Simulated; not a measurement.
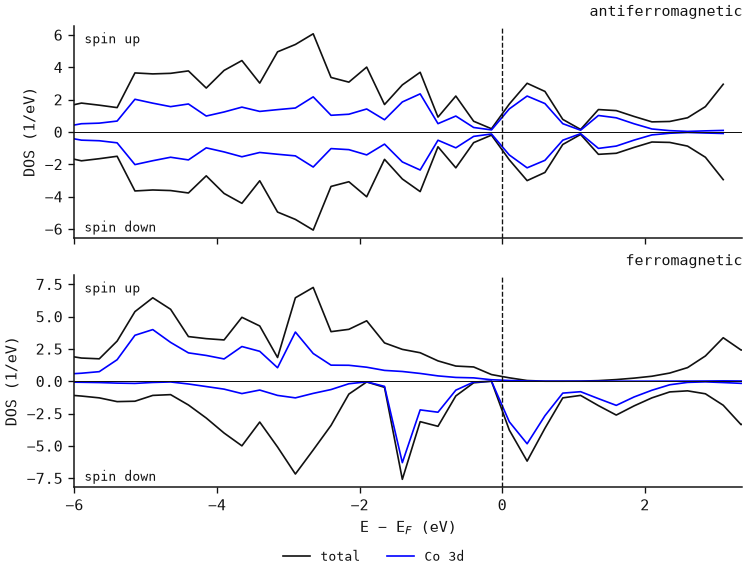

Spin-resolved densities of states of BaCoS₂, space group P2/c, 8 atoms in the cell, in two magnetic states on the same cell (spin down negative; each from its own Fermi level). Method: DFT with r2SCAN, PAW plane waves, spin-polarised, 4×2×4 k mesh, 500 eV cutoff, Gaussian smearing of 0.09 eV.

Question: How does the magnetic order change the electronic structure?

Answer: Antiferromagnetic: net moment 0.0 μB, local moments 5.4 μB in all, metal; ferromagnetic: net moment 5.7 μB, local moments 5.8 μB in all, metal.

Question: Which of these states is lowest in energy?

Answer: The two lowest lie within 4 meV an atom, the antiferromagnetic one lower, which is too close to call at this level.

Of two timed runs behind this (inputs of 8 atoms), the shorter took 6.6 min of wall time and the longer 7.5 min, on one thread (processor not recorded). The program was a development build.
